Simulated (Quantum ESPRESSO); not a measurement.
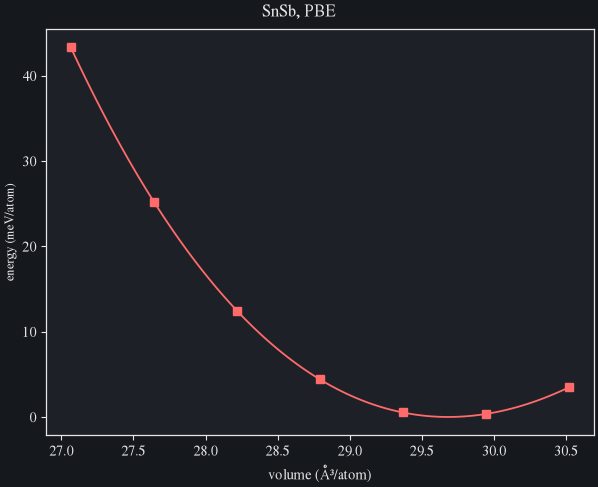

The picture above shows the energy against volume for SnSb, space group Fm-3m (No. 225).

Starting cell:
```
Sb Sn
1.0
     0.00000    3.06500    3.06500
     3.06500    0.00000    3.06500
     3.06500    3.06500    0.00000
Sb Sn
1 1
Direct
  0.50000 0.50000 0.50000
  0.00000 0.00000 0.00000
```

Calculation (Quantum ESPRESSO 7.5): plane-wave DFT, no spin polarisation; energies at scaled volumes of the given cell, shape and fractions fixed, counted from the fit's minimum, third-order Birch-Murnaghan fit. Level: PBE.

- k mesh: 8×8×8
- occupations: Fermi–Dirac
- smearing width: 0.05 eV
- potentials: SSSP 1.3 efficiency PBE
- wave cutoff: 816.3 eV
- density cutoff: 6531 eV

This calculation gives: equilibrium volume 29.68 Å³/atom and bulk modulus 49.8 GPa.

Now Sb is replaced by Te on all its sites, which gives SnTe in the same structure. The second calculation uses k mesh 7×7×7. How do these quantities change?

The equilibrium volume rises from 29.68 to 32.80 Å³/atom (+11 %) and the bulk modulus falls from 49.8 to 40.2 GPa (−19 %).

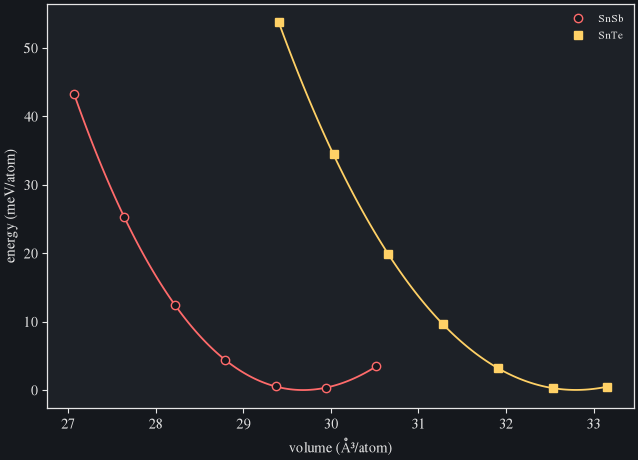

The two results together.

V0 and the bulk modulus come from third-order Birch–Murnaghan fits.

Run times: of two timed runs behind this (PBE equation of state; inputs of 2 atoms), the shorter needed 4.3 min of wall time and the longer 6.2 min, on one thread of Arm Neoverse N1 or Intel Xeon 6975P-C (Granite Rapids). Launch command: `OMP_NUM_THREADS=1 pw.x -in pw.in > pw.out`. The hosts were shared, so the times are rough.
